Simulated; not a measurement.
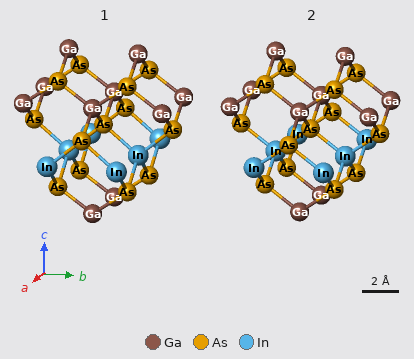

Two geometries of crystalline InGa$_{5}$As$_{6}$ (set up in P-4m2), drawn at one scale. One is the start of a relaxation, the other its converged end. The picture is a ball-and-stick view of the atoms within 5.8 Å of the atom that moves most (axes of the cell of the calculation), seen slightly off an axis.

The calculation used DFT PBE, scalar-relativistic, plane waves, PAW. (plane-wave cutoff 420 eV; k-point mesh 10 × 10 × 2; occupations gaussian; smearing width 0.1 eV; no spin polarisation; cell and atoms relaxed; force threshold 0.01 eV/Å; at most 45 steps)

Which one is relaxed?

Structure 1 is the relaxed one. Case: superlattice of 5 and 1 planes along [0 0 1]. After 3 accepted moves (4 points after the start) the energy has fallen by 24.1 meV per atom. Largest force component: 1.5 eV/Å at the start, 0.0017 eV/Å at the end. Pressure: 0.53 GPa at the start and −0.02 GPa at the end. The SCF was repeated once at an unchanged geometry on a basis and grid sized afresh for the cell, which shifted the energy by less than 0.05 meV per atom at most. The largest moves relative to the cell, 0.19 Å, are those of As atoms. By element the largest moves are As 0.19 Å, Ga 0.14 Å. In stays in place. The volume changes by +0.1 %, with a = b 4.115 → 4.110 Å (−0.1 %), c 17.457 → 17.515 Å (+0.3 %). Some distances before and after: As–In 2.520 → 2.637 Å, As–Ga 2.520 → 2.493 Å. Among the angles between lasting bonds that change: In–As–In 109.5° → 102.4°, As–In–As 109.5° → 102.4°, As–In–As 109.5° → 113.1°. The space group stays P-4m2 (No. 115). Cost: 4.9 min on 2 threads of Intel(R) Xeon(R) Platinum 8488C (Sapphire Rapids), with other jobs on the host, peak memory 1.3 GiB.
